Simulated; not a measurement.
The coordinates of a crystal:

```yaml
crystal:
  lattice:
    - [8.42290, 0.00000, 0.00000]
    - [0.00000, 4.01349, 0.00000]
    - [0.00000, 0.00000, 10.26698]
  atoms:
    - { symbol: Sb, position: [0.11699, 0.25000, 0.13558] }
    - { symbol: Sb, position: [0.88301, 0.75000, 0.86442] }
    - { symbol: Sb, position: [0.38301, 0.75000, 0.63558] }
    - { symbol: Sb, position: [0.61699, 0.25000, 0.36442] }
    - { symbol: Se, position: [0.32507, 0.25000, 0.45446] }
    - { symbol: Se, position: [0.67493, 0.75000, 0.54554] }
    - { symbol: Se, position: [0.17493, 0.75000, 0.95446] }
    - { symbol: Se, position: [0.82507, 0.25000, 0.04554] }
    - { symbol: Br, position: [0.02076, 0.25000, 0.68431] }
    - { symbol: Br, position: [0.97924, 0.75000, 0.31569] }
    - { symbol: Br, position: [0.47924, 0.75000, 0.18431] }
    - { symbol: Br, position: [0.52076, 0.25000, 0.81569] }
```

Summarise the structure in words.

The structure is one of SbSeBr. The structure has Pnma (No. 62) symmetry and a primitive orthorhombic lattice. With Z = 4, the cell contains 4 Sb, 4 Se, 4 Br. Each Sb atom is coordinated by three Se and two Br in a distorted square pyramidal arrangement (2.63 to 2.78 Å to Se, 2.97 Å to Br). The neighbours of Se are three Sb in a trigonal pyramidal arrangement at 2.63 to 2.78 Å. About every Br there are two Sb in a bent arrangement at 2.97 Å. The bonds build SbSeBr chains along [010].

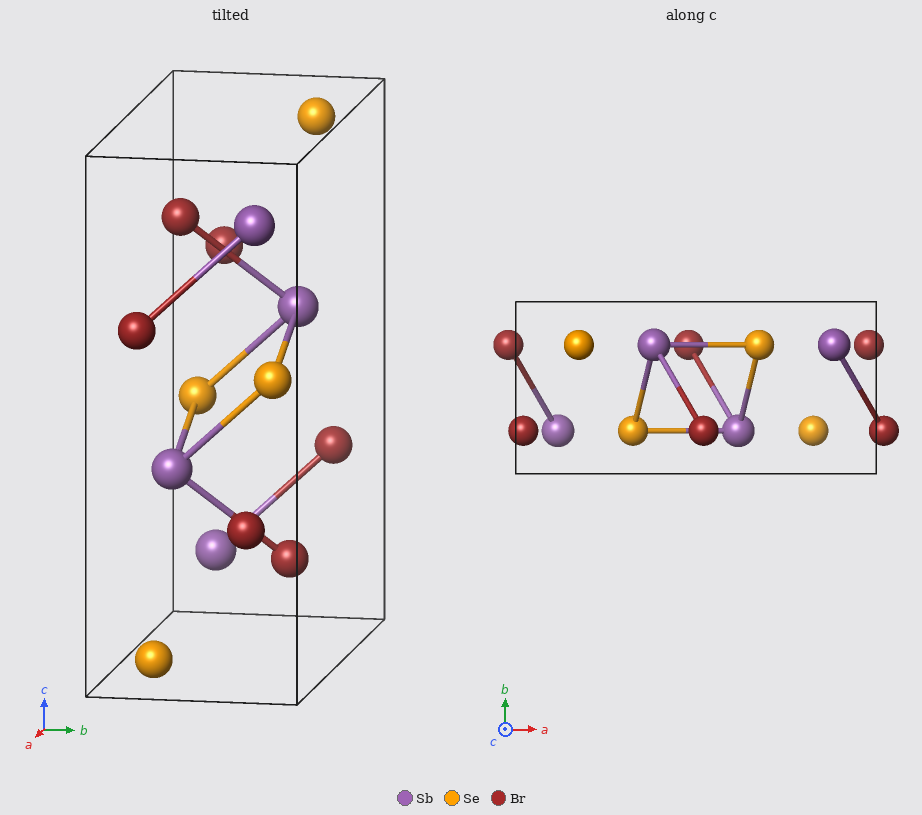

The figure gives a ball-and-stick picture of the atoms, viewed slightly off an axis and along the c axis. The box is the conventional unit cell; atoms on or close to its faces, edges and corners are drawn wherever they repeat. Colours: antimony purple, selenium orange, bromine red.

The model was built from a structure listed in the Materials Project. Earlier steps of the study may have refined or changed the cell and positions. It went into a calculation with the program.

Time and hardware: the r2SCAN+rVV10 single point behind this (12 atoms in its input) took 2.1 min (wall time) on 4 threads of Arm Neoverse N1, with a peak memory of 2.6 GiB. Command: `dft run input.yaml --threads 4 --pin off --max-ram 4608MiB --backend cpu --events-out ev --progress --plain --runs-dir out`. The host was shared, so the time is rough. The program was a development build.
